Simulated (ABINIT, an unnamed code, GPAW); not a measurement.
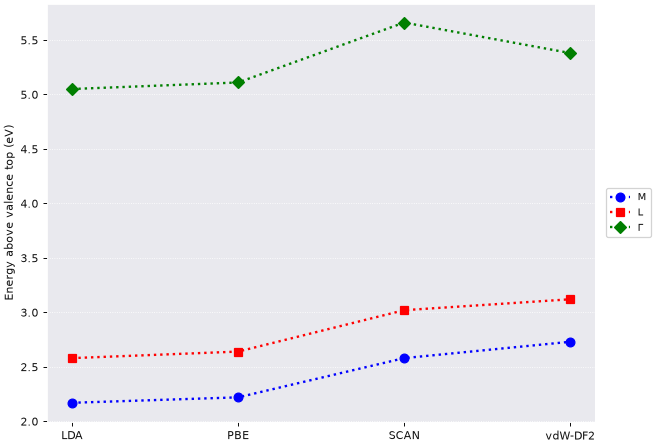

Lowest conduction level at each named k point, counted from the valence-band top at Γ, by several methods on one cell of SiC, space group P6_3mc, 8 atoms in the cell; a = 3.076 Å, c = 10.071 Å (hexagonal axes). All runs are without spin-orbit coupling and carry no moments. The cell is at 4 GPa in PBE.

| method | program | M (eV) | L (eV) | Γ (eV) |
| --- | --- | --- | --- | --- |
| LDA | ABINIT | 2.17 | 2.58 | 5.05 |
| PBE | unnamed code | 2.22 | 2.64 | 5.11 |
| SCAN | GPAW | 2.58 | 3.02 | 5.66 |
| vdW-DF2 | GPAW | 2.73 | 3.12 | 5.38 |

### One method is left out: r2SCAN. Predict its row. It was run as: r2SCAN, GPAW PAW data sets (gpaw-data 1.2.1), 6×6×2 k mesh, 800 eV cutoff, Fermi-Dirac smearing of 0.05 eV (GPAW).

r2SCAN gives 2.63 eV at M, 3.07 eV at L and 5.71 eV at Γ, which is +0.41 eV from PBE at M.

### How do the methods rank at M?

From low to high: LDA 2.17, PBE 2.22, SCAN 2.58, r2SCAN 2.63, vdW-DF2 2.73 eV. Too close to rank are LDA against PBE (different programs, potentials and cutoffs).

### Do the methods agree on which of these conduction levels is lowest?

Yes: all put it at M.

Settings. LDA: JTH PAW LDA v2.0, 6×6×2 k mesh, 544 eV cutoff, Fermi-Dirac smearing of 0.05 eV (ABINIT 10.8.3 (patched build)). PBE: unnamed-code PAW, 6×6×2 k mesh, 420 eV cutoff, Fermi-Dirac smearing of 0.05 eV (unnamed code). SCAN: GPAW PAW data sets (gpaw-data 1.2.1), 6×6×2 k mesh, 800 eV cutoff, Fermi-Dirac smearing of 0.05 eV (GPAW). vdW-DF2: GPAW PAW data sets (gpaw-data 1.2.1), 6×6×2 k mesh, 800 eV cutoff, Fermi-Dirac smearing of 0.05 eV (GPAW 26.7.0).

These are five of the 28 methods that were run on this cell. The runs come from different programs, which adds differences of its own. LDA, GGA and most meta-GGA functionals understate gaps. The cell is a database's computed one. The k mesh is coarse. SCAN, r2SCAN and vdW-DF2: the PAW data sets were made with another functional.

Wall time with 8 atoms in the input: PBE single point in the unnamed code, 1.5 s on 2 threads. The hosts were shared, so the times are rough. The unnamed code was a development build.
